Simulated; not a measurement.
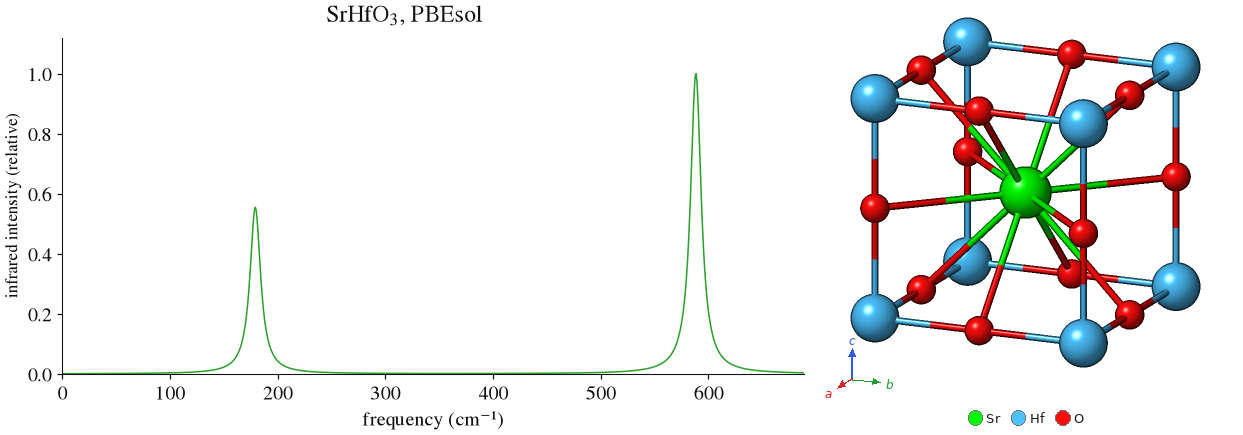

Computed with an electronic-structure code: perturbation theory at the zone centre of a relaxed insulator, optical modes (intensities summed over a level), dielectric tensors and Born charges, a negative frequency is imaginary, spin-unpolarised plane waves. Level: PBEsol.

periodic directions 3; potentials PAW; wave cutoff 420 eV; k mesh 6×6×6.

Structure:
```yaml
crystal:
  lattice:
    - [4.10581, 0.00000, 0.00000]
    - [0.00000, 4.10581, 0.00000]
    - [0.00000, 0.00000, 4.10581]
  atoms:
    - { symbol: Sr, position: [0.50000, 0.50000, 0.50000] }
    - { symbol: Hf, position: [0.00000, 0.00000, 0.00000] }
    - { symbol: O, position: [0.50000, 0.00000, 0.00000] }
    - { symbol: O, position: [0.00000, 0.50000, 0.00000] }
    - { symbol: O, position: [0.00000, 0.00000, 0.50000] }
```

Caption: Infrared spectrum of the zone-centre phonons for SrHfO₃, space group Pm-3m (No. 221). Lines are broadened by Lorentzians of 12 cm⁻¹ full width; the spectrum is scaled to its strongest line. These are zero-field (TO) frequencies; inactive modes don't show. Modes with imaginary frequency are left out of the spectrum. The conventional cell is drawn beside the plot.

Three modes are imaginary, the softest at 58.8i cm⁻¹, so the structure is dynamically unstable. The strongest infrared line is at 588.3 cm⁻¹, followed by 179.3 (55 % of it).

Cost: the PBEsol phonon run behind this needed 74 s of wall time on 2 threads (processor not recorded). The command was `dft run input.yaml --threads 2 --pin off --max-ram 29491MiB --backend cpu --events-out ev --progress --plain --runs-dir out`. The program was a development build.
